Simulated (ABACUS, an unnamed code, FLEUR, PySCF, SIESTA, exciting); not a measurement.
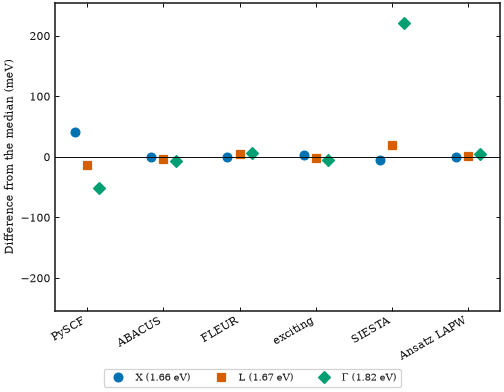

Lowest conduction level at each named k point, counted from the valence-band top at Γ, for zincblende GaP, space group F-43m, 2 atoms in the primitive cell; cubic a = 5.451 Å. Six programs ran PBE (no spin polarisation, no spin-orbit coupling) on the same cell and 8×8×8 k mesh. The plot shows each result less the median of the plane-wave and all-electron runs, which the legend gives.

How well do the programs agree?

Answer. The plane-wave and all-electron programs (exciting, FLEUR, ABACUS and unnamed-code LAPW) agree within 14 meV at these points. PySCF departs by up to −52 meV (at Γ) and SIESTA departs by up to +221 meV (at Γ).

```
    program          kind  valence electrons  X (eV)  L (eV)  Γ (eV)
      PySCF   local basis                 18   1.698   1.661   1.773
     ABACUS   plane waves                 18   1.656   1.671   1.818
      FLEUR  all-electron                  –   1.657   1.678   1.832
   exciting  all-electron                  –   1.659   1.672   1.820
     SIESTA   local basis                 18   1.651   1.693   2.046
unnamed-code LAPW  all-electron                  –   1.656   1.676   1.830
```

Settings. DZVP-MOLOPT-SR/GTH-PBE (potentials made for PBE), 8×8×8 k mesh in the self-consistent step, Fermi-Dirac smearing of 0.05 eV (PySCF 2.14.0). PseudoDojo NC SR 0.4.1 PBE standard, 1102 eV cutoff, Fermi-Dirac smearing of 0.05 eV (ABACUS). all-electron, Fermi-Dirac smearing of 0.05 eV (FLEUR MaX-R8.1 (later development tree)). all-electron LAPW+lo, shipped species files, valence relativity iora*, Fermi-Dirac smearing of 0.05 eV (exciting). PseudoDojo 0.4 standard (PBE files), Fermi-Dirac smearing of 0.05 eV (SIESTA). all-electron LAPW, Fermi-Dirac smearing of 0.05 eV (unnamed code).

Measured GaP has its conduction bottom near X; the order of its valleys hangs on the functional and the volume. LDA, GGA and most meta-GGA functionals understate gaps. PySCF and SIESTA: the basis of atomic orbitals isn't converged, which shifts gaps and empty levels.

Wall-clock with 2 atoms in the input: PBE single point in the unnamed code, 16 s on one thread. The hosts were shared, and the unnamed code was a development build.
